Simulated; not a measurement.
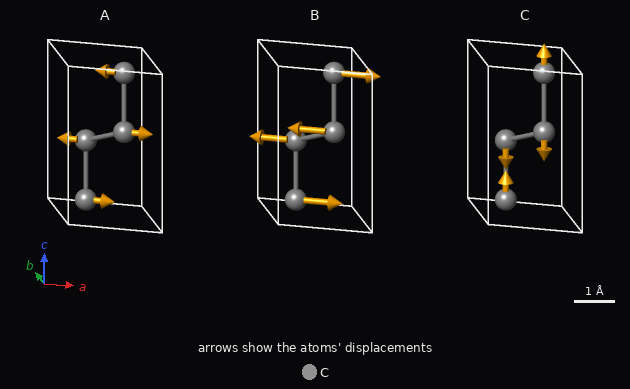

Three optical modes of crystalline C at the zone centre, in no order (one member of each degenerate set). Displacements are drawn as orange arrows; their common scale and sign are arbitrary. Style: ball-and-stick. Shown: the cell of the calculation, slightly off an axis.

Level of theory: DFT PBE, scalar-relativistic, plane waves, PAW. Settings: plane-wave cutoff 420 eV; k-point mesh 12 × 12 × 6; occupations fixed; no spin polarisation.

Frequencies are those without the non-analytic (LO–TO) term.

Q: Order them from the lowest to the highest frequency (imaginary ones first).

A: B (527 cm⁻¹), C (1040 cm⁻¹), A (1294 cm⁻¹). B, E₂u: All motion is along a; atoms of one kind move against one another, with no net shift of their sublattice; the C–C bond lengths don't change to first order, so for these it is a bending, tilting or sliding motion. C, B₂u: All motion is along c; atoms of one kind move against one another, with no net shift of their sublattice; of the bonds it mainly stretches C–C, some lengthening while others shorten. A, E₁g: All motion is along a; atoms of one kind move against one another, with no net shift of their sublattice; it stretches short C–C bonds (1.54 Å).

Time and hardware: the PBE phonon run behind this took 10 min on one thread of Arm Neoverse V2, with a peak memory of 2.4 GiB. The command was `dft run input.yaml --threads 1 --pin off --max-ram 3072MiB --backend cpu --events-out ev --progress --plain --runs-dir out`. The host was shared, and the program was a development build.
